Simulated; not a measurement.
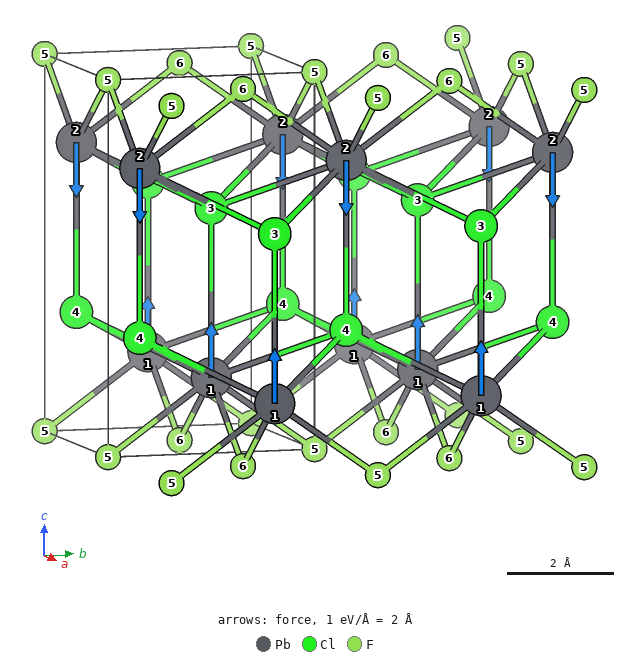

Starting geometry of a crystal of PbClF (built on the measured structure type) with the computed forces as blue arrows. A ball-and-stick model of the cell of the calculation, repeated 2 × 2 × 1 with one cell outlined, seen slightly off an axis.

Theory: DFT, PBE-D3(BJ), plane waves, PAW. Set-up: plane-wave cutoff 420 eV; k-point mesh 6 × 6 × 4; occupations fermi dirac; smearing width 0.02 eV; no spin polarisation; cell and atoms relaxed; force threshold 0.005 eV/Å.

What follows when this structure is relaxed?

Answer. It isn't relaxed: the largest force vector, on Pb atoms, is 0.54 eV/Å. The atoms end up moving mostly along the starting forces (cosine between the two patterns 0.91). The energy falls by 5.8 meV per atom in 5 accepted moves (6 points after the start). The largest force component goes from 0.54 to 0.00051 eV/Å. The pressure goes from 1.16 to 0.01 GPa. The SCF was repeated once at an unchanged geometry on a basis and grid sized afresh for the cell, which shifted the energy by 0.2 meV per atom at most. The largest moves relative to the cell, 0.058 Å, are those of Pb1 and Pb2. Pb1 goes along +c. By element the largest moves are Pb 0.058 Å, Cl 0.031 Å. F stays in place. The volume changes by +0.6 %, with a = b 4.106 → 4.113 Å (+0.2 %), c 7.230 → 7.248 Å (+0.2 %). Among the contacts that change: Pb1–Cl3 3.253 → 3.173 Å, Pb1–F5 2.511 → 2.550 Å. Bond angles that change, for instance: Pb1–F5–Pb1 109.7° → 107.5°, F5–Pb1–F5 109.7° → 107.5°. The space group stays P4/nmm (No. 129).

The PBE-D3(BJ) relaxation behind this (6 atoms in its input) took 22 s of wall time on 2 threads of AMD EPYC 7R13 (Zen 3), with a peak memory of 0.58 GiB. Launch command: `dft run input.yaml --threads 2 --pin off --max-ram 29491MiB --backend cpu --events-out ev --progress --plain --runs-dir out`. The host was shared, and the program was a development build.
